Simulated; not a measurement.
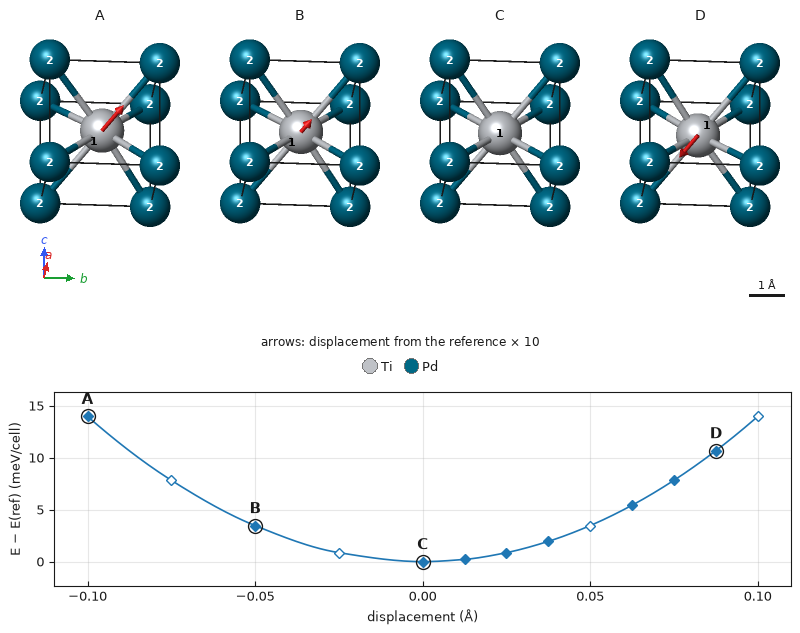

Crystalline TiPd (Pm-3m): the whole Ti sublattice is shifted rigidly, towards the nearest copy of atom 2 (Pd) at 2.754 Å, all else fixed. The lettered frames are marked on the plot. Hollow markers are points alike by symmetry, not computed again. A ball-and-stick model of the cell of the calculation, seen from a free direction. Red arrows: displacements from the reference.

Level of theory: DFT PBEsol, scalar-relativistic, plane waves, PAW. (plane-wave cutoff 420 eV; k-point mesh 16 × 16 × 16; occupations gaussian; smearing width 0.15 eV; no spin polarisation). Energies (free energies at the smearing named) are counted from the cell as listed in its source, which wasn't relaxed.

### What does the scan show?

The lowest computed point lies at the displacement 0.00 Å (0.0 meV/cell). A fit over the points gives a curvature at zero of about 2.8 eV/Å² per cell. The well is symmetric. At the highest point the shortest interatomic distance is 2.65 Å, against 2.75 Å in the reference. The distortion takes the space group from Pm-3m to R3m.

Time and hardware: 9 of the runs behind this (PBEsol single point; inputs of 2 atoms) took 7.8 to 24 s of wall time each (median 24 s), on one thread of Arm Neoverse V1. The hosts were shared, so the times are rough. The program was a development build.
